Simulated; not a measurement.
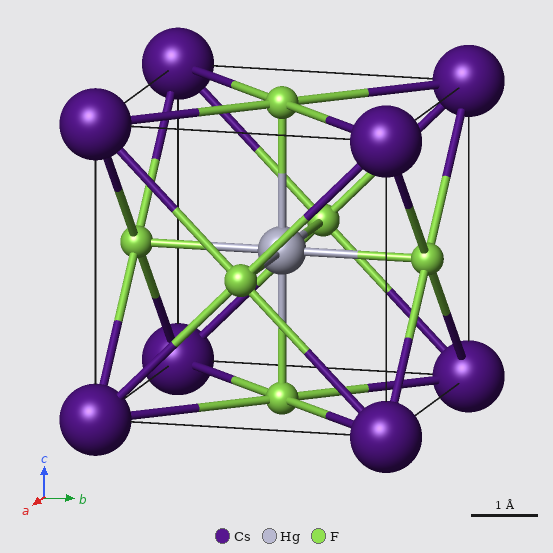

The image is a ball-and-stick drawing of a crystal, viewed slightly off an axis. The wireframe shows the conventional unit cell. Cell: a = 4.61 Å, b = 4.61 Å, c = 4.61 Å, α = 90.00°, β = 90.00°, γ = 90.00°.

The model was built from a structure as deposited in the Crystallography Open Database, scaled to 102.8 % of the listed volume. The atoms were relaxed in a fixed cell with DFT, PAW plane waves, PBE.

### Explain the picture.

The compound is CsHgF3. It takes space group Pm-3m (No. 221) on a primitive cubic lattice. Its structure type: cubic perovskite. Cell content 1 Cs, 1 Hg, 3 F; Z = 1. Each Cs atom is coordinated by twelve F in a cuboctahedral arrangement at about 3.3 Å. Each Hg atom is coordinated by six F in an octahedral arrangement at about 2.3 Å. F is linked to four Cs and two Hg in a distorted octahedral arrangement (about 3.3 Å to Cs, 2.3 Å to Hg). The bonds build a three-dimensional framework.

Setup: DFT, PAW plane waves, PBE; a 420 eV plane-wave basis, a 6×6×6 k-point mesh, cold smearing of 0.094 eV, no spin polarisation.

### Classify it as metallic or gapped, with the value.

A semiconductor at this level, with a gap of 0.67 eV on the k-mesh.

### Predict the Bader charges.

Cs +0.91 e; Hg +1.24 e; F -0.72 e.

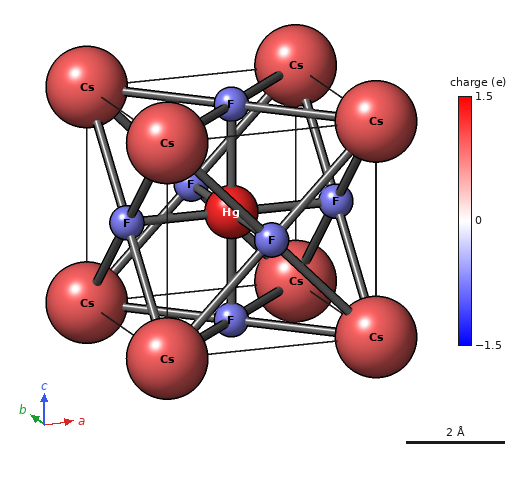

The atoms coloured by those charges. The run's cell of 5 atoms is drawn.

### Are forces and stress small enough to call this relaxed?

No. All forces vanish to within 0.01 eV/Å. The pressure is 1.9 GPa, so the cell would expand.

The run behind this (5 atoms in its input) took 16 s of wall time on 2 threads (processor not recorded). Launch command: `dft run input.yaml --threads 2 --pin off --max-ram 3584MiB --backend cpu --events-out ev --progress --plain --runs-dir out`. The program was a development build.
